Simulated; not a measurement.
## NaB₁₆N₁₆ (charge +1): nudged elastic band (part 3 of 3)

Continued. System: NaB₁₆N₁₆ (defect cell, 33 atoms in the cell, total charge +1). Method: DFT PBE+D3(BJ), scalar-relativistic, plane waves, PAW, no spin polarisation; cutoff 420 eV, 2×2×2 k-mesh, Gaussian smearing of 0.02 eV. The structure derives from a Materials Project entry. It belongs to a series of runs on one base structure; here: climbing-image band for the jump of Na by 2.49 A.

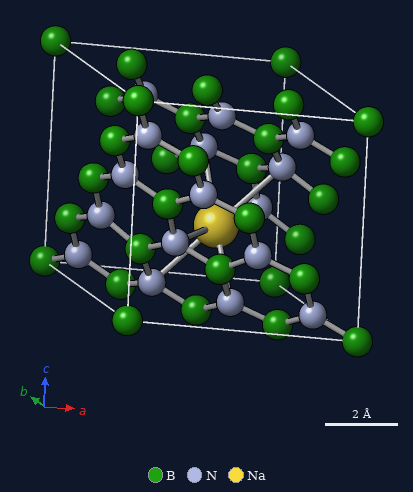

**Figure 1.** The starting structure (ball-and-stick view of the cell of the calculation, seen slightly off an axis). An atom can appear more than once, as a periodic image.

### The last band as extended XYZ (Å, eV, eV/Å)
```
33
Lattice="-5.0122 2.8938 3.2949 0.0000 -5.7876 3.2949 5.0122 2.8938 3.2949" Properties=species:S:1:pos:R:3:forces:R:3 image=0 energy=-10176.37334
B     3.7581   -0.7306    6.4765    0.0009  -0.0018   0.0046
B     2.4801    1.4329    6.2869    0.0081   0.0032   0.0048
B     1.2458    3.6212    6.4798   -0.0026   0.0009  -0.0024
B    -3.7673   -0.7244    6.7014    0.0057   0.0006  -0.0003
B     0.0001    0.0009    9.8910   -0.0003  -0.0012   0.0001
B     0.0240   -1.4610    2.9843   -0.0106   0.0022   0.0104
B    -1.2542    0.7526    2.9883    0.0019  -0.0079   0.0056
B    -1.2548   -0.7232    7.1016    0.0007   0.0003   0.0051
B    -2.5119   -2.8988    6.7042    0.0027   0.0017   0.0023
B    -2.5095    1.4539    6.7025    0.0001  -0.0013   0.0027
B     1.2586    0.7275    3.1798    0.0021   0.0025   0.0027
B     1.2596   -0.7246    6.7102   -0.0051   0.0021  -0.0058
B     0.0038   -2.8991    6.7068   -0.0028   0.0017  -0.0004
B     0.0014    1.4542    6.7088   -0.0012  -0.0020  -0.0011
B    -1.2541    3.6163    6.5972    0.0012   0.0002  -0.0002
B     2.5042   -2.8930    6.5982    0.0008  -0.0002   0.0000
N    -1.2540    2.1762    3.2622    0.0004   0.0027  -0.0005
N    -2.5108   -1.4483    6.8976    0.0015  -0.0017   0.0008
N     1.2569   -2.1728    3.2578    0.0020  -0.0014  -0.0005
N     1.2497    2.1706    3.2896   -0.0008   0.0006  -0.0020
N     0.0026    0.0025    2.9988    0.0031   0.0018  -0.0062
N     0.0025   -1.4488    6.9034   -0.0008   0.0000  -0.0033
N    -1.2545    0.7278    6.9005    0.0022  -0.0006  -0.0029
N     3.7582    2.1706    3.2555   -0.0005   0.0016  -0.0006
N     2.5040   -0.0019    3.2867    0.0004  -0.0009   0.0000
N     2.5040   -1.4446    6.5866    0.0003   0.0000  -0.0024
N     1.2476    0.7211    6.5624   -0.0014  -0.0010  -0.0038
N    -3.7578    2.1708    3.2888    0.0005   0.0006  -0.0001
N     0.0002    2.8920    6.5864    0.0005  -0.0017  -0.0009
N     0.0004   -4.3385    3.2859   -0.0001   0.0014   0.0015
N    -1.2541   -2.1741    3.0017   -0.0001  -0.0026  -0.0077
N    -2.5104    0.0022    3.0058   -0.0040   0.0004  -0.0105
Na   -1.2430   -0.7234    4.9160   -0.0046  -0.0002   0.0108
33
Lattice="-5.0122 2.8938 3.2949 0.0000 -5.7876 3.2949 5.0122 2.8938 3.2949" Properties=species:S:1:pos:R:3:forces:R:3 image=1 energy=-10176.30525
B     3.7546   -0.7226    6.5197    0.0042   0.0003  -0.0118
B     2.4828    1.4412    6.4010    0.0018   0.0011  -0.0191
B     1.2447    3.6246    6.5189    0.0043   0.0022  -0.0106
B    -3.7683   -0.7197    6.6492    0.0035   0.0023   0.0091
B    -0.0034    0.0058    9.8774    0.0048   0.0026   0.0018
B     0.0164   -1.4600    2.9409    0.0099   0.0047   0.0066
B    -1.2629    0.7558    2.9397    0.0100   0.0062   0.0054
B    -1.2744   -0.7282    7.0853    0.0109   0.0098   0.0200
B    -2.5141   -2.8920    6.6487    0.0033   0.0011   0.0086
B    -2.5151    1.4575    6.6721    0.0061   0.0008   0.0096
B     1.2601    0.7353    3.0961    0.0032   0.0006   0.0219
B     1.2593   -0.7225    6.7947    0.0044   0.0050  -0.0192
B    -0.0022   -2.8950    6.6712    0.0063   0.0013   0.0052
B    -0.0028    1.4636    6.7952    0.0067  -0.0004  -0.0195
B    -1.2579    3.6217    6.6017    0.0035   0.0006   0.0008
B     2.5007   -2.8885    6.6015    0.0040   0.0033   0.0002
N    -1.2565    2.1806    3.2081    0.0026   0.0064   0.0060
N    -2.5147   -1.4442    6.8357    0.0058   0.0033   0.0100
N     1.2536   -2.1669    3.2089    0.0055   0.0015   0.0061
N     1.2457    2.1765    3.2456    0.0052   0.0034   0.0116
N     0.0035    0.0097    2.8932    0.0025   0.0036   0.0256
N    -0.0056   -1.4521    6.9238    0.0053   0.0030   0.0029
N    -1.2671    0.7329    6.9249    0.0040   0.0040   0.0016
N     3.7539    2.1751    3.2551    0.0052   0.0031  -0.0019
N     2.5010    0.0023    3.2463    0.0050   0.0043   0.0102
N     2.5024   -1.4399    6.6474    0.0034   0.0029  -0.0112
N     1.2463    0.7273    6.6752    0.0041   0.0027  -0.0206
N    -3.7614    2.1759    3.2631    0.0042   0.0040   0.0037
N    -0.0025    2.8987    6.6473    0.0043   0.0031  -0.0111
N    -0.0030   -4.3338    3.2637    0.0054   0.0022   0.0041
N    -1.2578   -2.1648    3.0630    0.0044   0.0022  -0.0124
N    -2.5105    0.0048    3.0619    0.0031   0.0036  -0.0119
Na   -0.9036   -0.5103    4.9269   -0.1571  -0.0946  -0.0219
33
Lattice="-5.0122 2.8938 3.2949 0.0000 -5.7876 3.2949 5.0122 2.8938 3.2949" Properties=species:S:1:pos:R:3:forces:R:3 image=2 energy=-10176.23697
B     3.7501   -0.7160    6.5424    0.0000  -0.0001  -0.0021
B     2.4842    1.4494    6.4628    0.0027   0.0005   0.0020
B     1.2419    3.6283    6.5423    0.0002  -0.0007  -0.0017
B    -3.7739   -0.7150    6.6278   -0.0008   0.0006  -0.0008
B    -0.0092    0.0098    9.8739    0.0001   0.0005   0.0010
B     0.0027   -1.4579    2.9270   -0.0005   0.0011   0.0031
B    -1.2743    0.7539    2.9271    0.0013  -0.0015   0.0007
B    -1.2896   -0.7294    7.0402   -0.0013  -0.0009  -0.0003
B    -2.5192   -2.8881    6.6277    0.0004  -0.0011   0.0008
B    -2.5217    1.4602    6.6467   -0.0014  -0.0002   0.0003
B     1.2582    0.7415    3.0359   -0.0003  -0.0014   0.0024
B     1.2579   -0.7230    6.8450    0.0006  -0.0005  -0.0012
B    -0.0094   -2.8913    6.6468    0.0004  -0.0022  -0.0007
B    -0.0103    1.4735    6.8449    0.0015  -0.0007   0.0014
B    -1.2639    3.6272    6.6020    0.0001  -0.0009  -0.0004
B     2.4962   -2.8855    6.6019   -0.0002   0.0009   0.0010
N    -1.2615    2.1810    3.1921   -0.0011   0.0031  -0.0001
N    -2.5239   -1.4421    6.8054    0.0011   0.0001   0.0003
N     1.2451   -2.1604    3.1919    0.0018  -0.0011  -0.0001
N     1.2401    2.1804    3.2181   -0.0003   0.0017  -0.0008
N    -0.0017    0.0141    2.8292   -0.0010   0.0007  -0.0026
N    -0.0132   -1.4525    6.9220    0.0004  -0.0004   0.0014
N    -1.2776    0.7375    6.9222   -0.0004   0.0018  -0.0008
N     3.7481    2.1791    3.2566    0.0002   0.0000  -0.0010
N     2.4953    0.0064    3.2181    0.0007   0.0001  -0.0008
N     2.4987   -1.4371    6.6798   -0.0005  -0.0005   0.0018
N     1.2406    0.7313    6.7289   -0.0023   0.0002  -0.0005
N    -3.7672    2.1794    3.2543   -0.0003   0.0006  -0.0007
N    -0.0083    2.9051    6.6797   -0.0003   0.0006   0.0015
N    -0.0093   -4.3295    3.2543    0.0003  -0.0006   0.0002
N    -1.2638   -2.1591    3.0934   -0.0014   0.0004  -0.0003
N    -2.5148    0.0077    3.0934   -0.0006  -0.0003   0.0004
Na   -0.4895   -0.2675    4.9692    0.0010   0.0002  -0.0032
33
Lattice="-5.0122 2.8938 3.2949 0.0000 -5.7876 3.2949 5.0122 2.8938 3.2949" Properties=species:S:1:pos:R:3:forces:R:3 image=3 energy=-10176.25108
B     3.7439   -0.7104    6.5851   -0.0037  -0.0003  -0.0014
B     2.4884    1.4604    6.5712    0.0056   0.0016   0.0049
B     1.2362    3.6327    6.5839   -0.0018  -0.0004  -0.0005
B    -3.7803   -0.7105    6.5909    0.0006   0.0018  -0.0001
B    -0.0181    0.0134    9.8706   -0.0005  -0.0021   0.0133
B    -0.0173   -1.4545    2.9391   -0.0010   0.0082   0.0180
B    -1.2882    0.7488    2.9508    0.0068  -0.0122   0.0179
B    -1.2954   -0.7239    6.9357    0.0060   0.0025  -0.0061
B    -2.5260   -2.8832    6.5981    0.0019   0.0009  -0.0006
B    -2.5257    1.4610    6.5843   -0.0007  -0.0008   0.0072
B     1.2522    0.7479    2.9594   -0.0033  -0.0065   0.0141
B     1.2583   -0.7231    6.9233   -0.0031  -0.0018  -0.0085
B    -0.0181   -2.8840    6.6034    0.0005  -0.0022   0.0000
B    -0.0180    1.4856    6.9063    0.0026  -0.0060  -0.0066
B    -1.2724    3.6327    6.5891   -0.0021   0.0024  -0.0032
B     2.4895   -2.8831    6.5976    0.0005  -0.0001  -0.0041
N    -1.2687    2.1837    3.1739   -0.0005   0.0025  -0.0058
N    -2.5307   -1.4370    6.7383   -0.0015  -0.0011  -0.0014
N     1.2361   -2.1551    3.1599    0.0033  -0.0026  -0.0046
N     1.2324    2.1836    3.1768   -0.0024   0.0031  -0.0064
N    -0.0174    0.0147    2.8000   -0.0009   0.0042  -0.0043
N    -0.0184   -1.4472    6.8854   -0.0015   0.0047  -0.0081
N    -1.2817    0.7419    6.8650   -0.0059   0.0002  -0.0026
N     3.7396    2.1829    3.2526    0.0010  -0.0014  -0.0030
N     2.4867    0.0111    3.1660    0.0037  -0.0032  -0.0061
N     2.4940   -1.4365    6.7301    0.0016   0.0011   0.0024
N     1.2443    0.7415    6.8505   -0.0007   0.0014   0.0054
N    -3.7758    2.1828    3.2514   -0.0008  -0.0004  -0.0052
N    -0.0179    2.9129    6.7182    0.0006  -0.0017   0.0063
N    -0.0181   -4.3257    3.2496    0.0010  -0.0018  -0.0055
N    -1.2723   -2.1551    3.1524   -0.0033  -0.0047  -0.0016
N    -2.5229    0.0110    3.1560   -0.0060   0.0020  -0.0043
Na   -0.0458   -0.0460    4.9882    0.0040   0.0126   0.0003
33
Lattice="-5.0122 2.8938 3.2949 0.0000 -5.7876 3.2949 5.0122 2.8938 3.2949" Properties=species:S:1:pos:R:3:forces:R:3 image=4 energy=-10176.23920
B     3.7480   -0.7148    6.6022    0.0009   0.0013   0.0015
B     2.4991    1.4582    6.6379   -0.0028  -0.0034   0.0017
B     1.2420    3.6299    6.6212   -0.0004  -0.0012  -0.0019
B    -3.7732   -0.7147    6.6005   -0.0035  -0.0015   0.0031
B    -0.0127    0.0076    9.8728    0.0009   0.0000   0.0063
B    -0.0129   -1.4568    3.0181    0.0005  -0.0018   0.0080
B    -1.2887    0.7334    2.9292    0.0046  -0.0017   0.0048
B    -1.2828   -0.7249    6.8606    0.0038   0.0007  -0.0013
B    -2.5204   -2.8861    6.5511   -0.0019   0.0016  -0.0011
B    -2.5242    1.4581    6.6339    0.0006  -0.0026   0.0010
B     1.2631    0.7335    2.9267   -0.0033  -0.0008   0.0016
B     1.2575   -0.7250    6.8635   -0.0021  -0.0013  -0.0023
B    -0.0127   -2.8755    6.4868    0.0012  -0.0061  -0.0056
B    -0.0130    1.4866    7.0184    0.0069  -0.0041  -0.0094
B    -1.2674    3.6299    6.6194   -0.0009  -0.0004  -0.0022
B     2.4951   -2.8861    6.5509    0.0000   0.0004  -0.0030
N    -1.2635    2.1783    3.1056   -0.0020   0.0057   0.0059
N    -2.5206   -1.4415    6.6898    0.0009   0.0028   0.0023
N     1.2423   -2.1597    3.2076    0.0019   0.0022  -0.0064
N     1.2381    2.1783    3.1045    0.0007   0.0059   0.0078
N    -0.0130    0.0000    2.8170    0.0024   0.0053  -0.0034
N    -0.0126   -1.4383    6.7533   -0.0004  -0.0006   0.0128
N    -1.2772    0.7419    6.9124   -0.0036   0.0019  -0.0026
N     3.7451    2.1773    3.2517   -0.0002   0.0018  -0.0006
N     2.4932    0.0065    3.1846    0.0006   0.0011  -0.0016
N     2.4953   -1.4416    6.6917    0.0005   0.0029   0.0031
N     1.2521    0.7420    6.9166   -0.0019   0.0031  -0.0052
N    -3.7705    2.1773    3.2527    0.0001   0.0015  -0.0021
N    -0.0129    2.9116    6.7922   -0.0004   0.0035  -0.0014
N    -0.0127   -4.3310    3.2570    0.0008   0.0012  -0.0052
N    -1.2676   -2.1597    3.2101   -0.0017   0.0024  -0.0072
N    -2.5187    0.0064    3.1877    0.0017   0.0020  -0.0027
Na   -0.0054    0.4346    4.9755   -0.0039  -0.0216   0.0052
33
Lattice="-5.0122 2.8938 3.2949 0.0000 -5.7876 3.2949 5.0122 2.8938 3.2949" Properties=species:S:1:pos:R:3:forces:R:3 image=5 energy=-10176.29156
B     3.7526   -0.7196    6.6007    0.0017  -0.0041   0.0045
B     2.5067    1.4516    6.6665    0.0029  -0.0052   0.0192
B     1.2481    3.6253    6.6445    0.0027  -0.0055   0.0126
B    -3.7646   -0.7196    6.6011    0.0000  -0.0062  -0.0038
B    -0.0060    0.0021    9.8770    0.0019  -0.0052  -0.0031
B    -0.0060   -1.4582    3.0830   -0.0003  -0.0013   0.0423
B    -1.2853    0.7187    2.9370    0.0010  -0.0061   0.0083
B    -1.2686   -0.7272    6.8032    0.0013  -0.0025  -0.0244
B    -2.5154   -2.8885    6.5245   -0.0017  -0.0039  -0.0081
B    -2.5188    1.4517    6.6672    0.0003  -0.0115  -0.0041
B     1.2732    0.7188    2.9367   -0.0013  -0.0085   0.0013
B     1.2566   -0.7271    6.8030   -0.0042  -0.0049  -0.0174
B    -0.0060   -2.8705    6.4164   -0.0019   0.0002  -0.0438
B    -0.0060    1.4717    7.0813   -0.0001  -0.0052   0.0188
B    -1.2602    3.6253    6.6448   -0.0008  -0.0065   0.0016
B     2.5035   -2.8885    6.5236    0.0003  -0.0046  -0.0017
N    -1.2582    2.1731    3.0709    0.0017  -0.0037  -0.0066
N    -2.5109   -1.4453    6.6533    0.0024  -0.0050  -0.0083
N     1.2495   -2.1653    3.2389    0.0037  -0.0035   0.0116
N     1.2462    2.1732    3.0702   -0.0001  -0.0046  -0.0065
N    -0.0061   -0.0063    2.8815    0.0022  -0.0077   0.0147
N    -0.0060   -1.4410    6.6863    0.0024  -0.0054  -0.0165
N    -1.2680    0.7338    6.9250    0.0007  -0.0074   0.0081
N     3.7523    2.1717    3.2617   -0.0011  -0.0062   0.0033
N     2.5039   -0.0002    3.2034    0.0016  -0.0039   0.0135
N     2.4990   -1.4453    6.6533   -0.0027  -0.0057  -0.0167
N     1.2562    0.7338    6.9259   -0.0035  -0.0085  -0.0041
N    -3.7643    2.1717    3.2622    0.0002  -0.0053   0.0016
N    -0.0060    2.9023    6.8299   -0.0010  -0.0074   0.0135
N    -0.0060   -4.3365    3.2547   -0.0002  -0.0047  -0.0007
N    -1.2615   -2.1653    3.2395   -0.0026  -0.0053  -0.0003
N    -2.5158   -0.0001    3.2043   -0.0027  -0.0077  -0.0004
Na   -0.0046    0.9777    4.9316   -0.0029   0.1731  -0.0083
33
Lattice="-5.0122 2.8938 3.2949 0.0000 -5.7876 3.2949 5.0122 2.8938 3.2949" Properties=species:S:1:pos:R:3:forces:R:3 image=6 energy=-10176.37334
B     3.7589   -0.7221    6.5972   -0.0004  -0.0012  -0.0002
B     2.5139    1.4464    6.7025   -0.0012   0.0006   0.0027
B     1.2563    3.6248    6.7014   -0.0023  -0.0053  -0.0003
B    -3.7575   -0.7222    6.5982   -0.0005  -0.0006   0.0000
B     0.0008   -0.0005    9.8910   -0.0009   0.0009   0.0001
B     0.0007   -1.4538    3.1798    0.0011  -0.0031   0.0027
B    -1.2773    0.7097    2.9843    0.0072   0.0081   0.0104
B    -1.2573   -0.7285    6.7102    0.0043   0.0034  -0.0058
B    -2.5118   -2.8893    6.4765   -0.0020   0.0001   0.0046
B    -2.5126    1.4462    6.7068    0.0029   0.0015  -0.0004
B     1.2789    0.7099    2.9883   -0.0078   0.0023   0.0056
B     1.2587   -0.7283    6.7088   -0.0011   0.0020  -0.0011
B     0.0009   -2.8643    6.2869   -0.0012  -0.0086   0.0048
B     0.0011    1.4482    7.1016   -0.0001  -0.0008   0.0051
B    -1.2545    3.6248    6.7042    0.0002  -0.0032   0.0023
B     2.5132   -2.8895    6.4798    0.0020   0.0018  -0.0024
N    -1.2557    2.1732    3.0017   -0.0023   0.0014  -0.0076
N    -2.5031   -1.4462    6.5866   -0.0002  -0.0002  -0.0024
N     1.2550   -2.1676    3.2896    0.0009   0.0004  -0.0020
N     1.2572    2.1730    3.0058    0.0023   0.0032  -0.0105
N     0.0009   -0.0035    2.9988    0.0000  -0.0036  -0.0062
N     0.0007   -1.4410    6.5624   -0.0001   0.0018  -0.0038
N    -1.2560    0.7222    6.9034    0.0004   0.0007  -0.0033
N     3.7589    2.1689    3.2888    0.0003  -0.0007  -0.0001
N     2.5116   -0.0022    3.2622    0.0022  -0.0017  -0.0005
N     2.5045   -1.4462    6.5864   -0.0017   0.0005  -0.0009
N     1.2575    0.7225    6.9005   -0.0017  -0.0015  -0.0029
N    -3.7574    2.1689    3.2859    0.0013  -0.0006   0.0015
N     0.0011    2.8986    6.8976   -0.0022  -0.0004   0.0008
N     0.0007   -4.3400    3.2555    0.0016  -0.0003  -0.0006
N    -1.2537   -2.1676    3.2867   -0.0010   0.0001   0.0000
N    -2.5101   -0.0021    3.2578   -0.0023  -0.0010  -0.0005
Na   -0.0050    1.4382    4.9160    0.0022   0.0041   0.0108
```

A run of the PBE+D3(BJ) path search behind this (33 atoms in its input) took 6.5 min (wall time) on 4 threads of Arm Neoverse V1, with a peak memory of 1.4 GiB. Launch command: `dft run input.yaml --threads 4 --pin off --max-ram 8192MiB --backend cpu --events-out ev --progress --plain --runs-dir out`. The host was shared, and the program was a development build.
